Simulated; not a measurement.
# Calculations on TlBr

### Vibrations

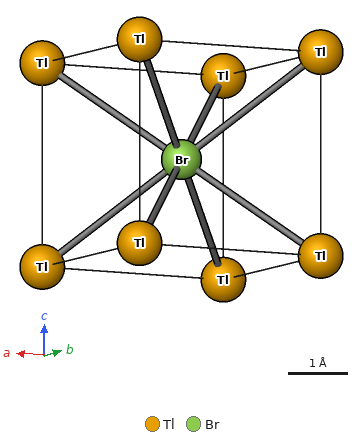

Normal modes of crystalline TlBr relaxed at 18 GPa, space group Pm-3m (No. 221), at the zone centre. A ball-and-stick model of the cell of the calculation, seen from a free direction.

Theory: DFT LDA, scalar-relativistic, plane waves, PAW. (plane-wave cutoff 420 eV; k-point mesh 12 × 12 × 12; occupations fermi dirac; smearing width 0.15 eV; target pressure 18 GPa; no spin polarisation)

The frequencies depend somewhat on the k-mesh and the smearing.

> Give the spectrum at this point.

The calculation's cell holds 2 atoms, so there are 3 optical modes, in 1 level. The optical modes span T₁u. No level is unstable.

```csv
level,symmetry,frequency (cm⁻¹),activity
1,T₁u,119,infrared-active
```

In this calculation the crystal has no gap, so free carriers would screen its infrared response.

The displacement patterns (one member of each degenerate set):

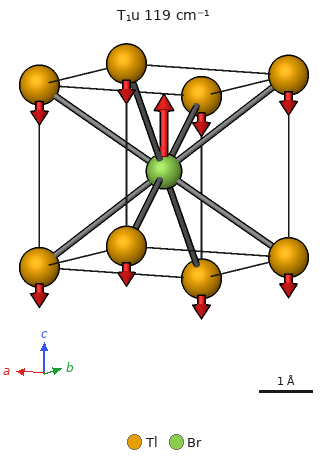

### Vibrations

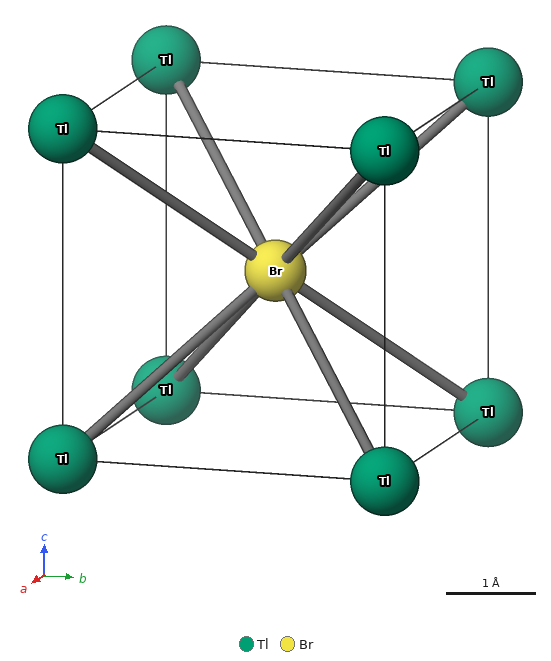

Phonons of a crystal of TlBr at 0.98 times its rest volume, space group Pm-3m (No. 221), at the zone centre. The picture is a ball-and-stick view of the cell of the calculation, seen slightly off an axis.

All numbers below come from DFT LDA, scalar-relativistic, plane waves, PAW.

Input
```yaml
crystal:
  lattice:
    - [3.813932057, 0.0, 0.0]
    - [0.0, 3.813932057, 0.0]
    - [0.0, 0.0, 3.813932057]
  atoms:
    - { symbol: Tl, position: [0.0, 0.0, 0.0] }
    - { symbol: Br, position: [0.5, 0.5, 0.5] }
basis:
  ecutwfc: 420
kpoints:
  mp_grid: { grid: [8, 8, 8] }
hamiltonian:
  xc: lda
scf:
  occupations: { method: fixed }
output:
  eigenvalues: true
phonons:
  method: dfpt
  dielectric: true
  rigid_motions: translations
  eigenvectors: true
```

Launched with:
```bash
dft run input.yaml --threads 1 --pin off --max-ram 1228MiB --backend cpu --events-out ev --progress --plain --runs-dir out
```

Frequencies are those without the non-analytic (LO–TO) term.

Question: Which optical modes does it have, at what frequencies, and is it stable there?

Answer: The calculation's cell holds 2 atoms, so there are 3 optical modes, in 1 level. The optical modes span T₁u. No level is unstable.

```tsv
level	symmetry	frequency (cm⁻¹)	activity
1	T₁u	53	infrared-active
```

The displacement patterns (one member of each degenerate set):

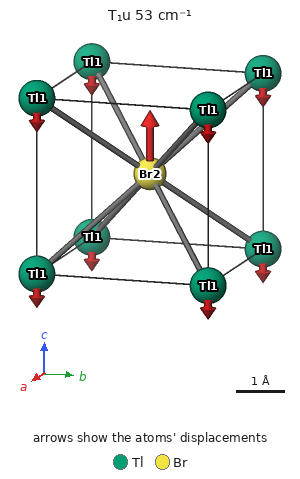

### Softest mode

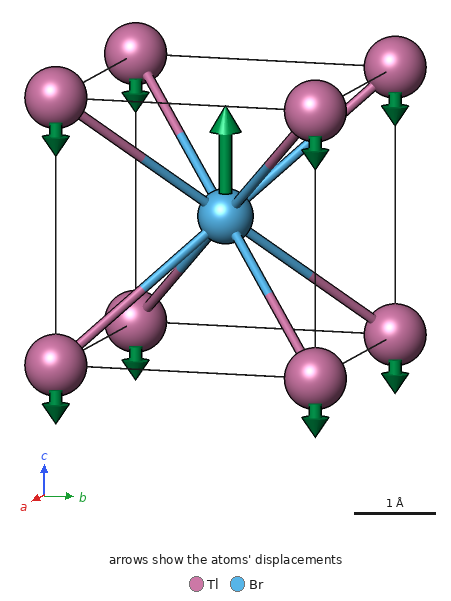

The lowest optical mode of solid TlBr relaxed at 35 GPa, space group Pm-3m (No. 221), at the zone centre. The green arrows give the relative displacements of the atoms. A ball-and-stick model of the cell of the calculation, seen slightly off an axis.

The calculation used DFT LDA, scalar-relativistic, plane waves, PAW. Settings: plane-wave cutoff 420 eV; k-point mesh 12 × 12 × 12; occupations fermi dirac; smearing width 0.15 eV; target pressure 35 GPa; no spin polarisation.

The frequencies depend somewhat on the k-mesh and the smearing.

Is this crystal at a minimum with respect to the drawn distortion?

Answer. Yes: this softest mode has a real frequency, and so have all others here. That speaks for this wave vector alone: the rest of the zone isn't judged here. This is the T₁u mode (triply degenerate; one member of the set is drawn) at 154 cm⁻¹, the only optical level, infrared-active by symmetry. The Br sublattice moves against the Tl sublattice, along c; the kinetic energy is shared as Br 72 %, Tl 28 %. In this calculation the crystal has no gap, so free carriers would screen its infrared response.

### Softest mode

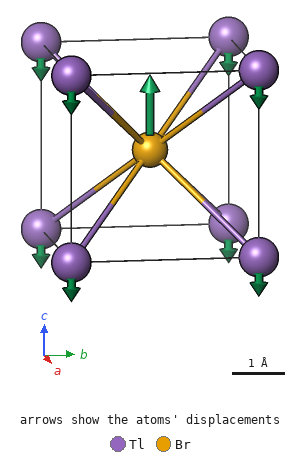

The lowest optical mode of a crystal of TlBr relaxed at 7 GPa, space group Pm-3m (No. 221), at the zone centre. Displacements are drawn as green arrows; their common scale and sign are arbitrary. Style: ball-and-stick. Shown: the cell of the calculation, from a free direction.

Computed with an electronic-structure code, DFT LDA, scalar-relativistic, plane waves, PAW. Set-up: plane-wave cutoff 420 eV; k-point mesh 8 × 8 × 8; occupations fixed; target pressure 7 GPa; no spin polarisation.

Frequencies are those without the non-analytic (LO–TO) term.

**Is this crystal at a minimum with respect to the drawn distortion?**

Yes: this softest mode has a real frequency, and so have all others here. That speaks for this wave vector alone: the rest of the zone isn't judged here. This is the T₁u mode (triply degenerate; one member of the set is drawn) at 85 cm⁻¹, the only optical level, infrared-active by symmetry. The Br sublattice moves against the Tl sublattice, along c; the kinetic energy is shared as Br 72 %, Tl 28 %. Its infrared intensity is 7 (D/Å)²/amu for the set. The value is the transverse one; the longitudinal partner lies at 137 cm⁻¹.

Time and hardware: 4 timed runs behind this (LDA phonon) took 43 to 64 s of wall time each, on one thread of Arm Neoverse N1. The hosts were shared, so the times are rough. The program was a development build.
